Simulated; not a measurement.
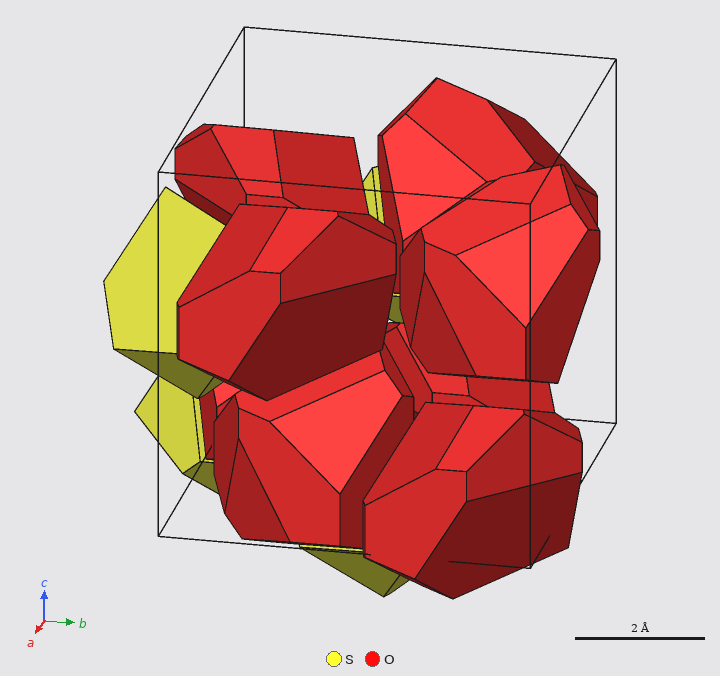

Computed Voronoi cells of the atoms in the unit cell of SO₂ (space group Aea2 (No. 41), a = 6.070 Å, b = 5.940 Å, c = 6.140 Å, α = 90.00°, β = 90.00°, γ = 90.00°), coloured by the element inside, shrunk a little to part them. Source: a calculation's input that goes back to an entry of the Crystallography Open Database (an earlier step may have relaxed or displaced it).

| site | Wyckoff | x | y | z |
| --- | --- | --- | --- | --- |
| S | 4a | 0.0000 | 0.0000 | 0.0000 |
| O | 8b | 0.1400 | 0.1500 | 0.1180 |

**What share of the volume falls to each element, and how large are the cells?**

O: 20.9 Å³ per atom, 76 % of the volume; S: 13.6 Å³ per atom, 24 % of the volume. The partition uses no radii, so it reflects positions alone and not ionic sizes.

Time and hardware: the calculation behind this (6 atoms in its input) took 4.1 min (wall time) on 2 threads (processor not recorded). The program was a development build.
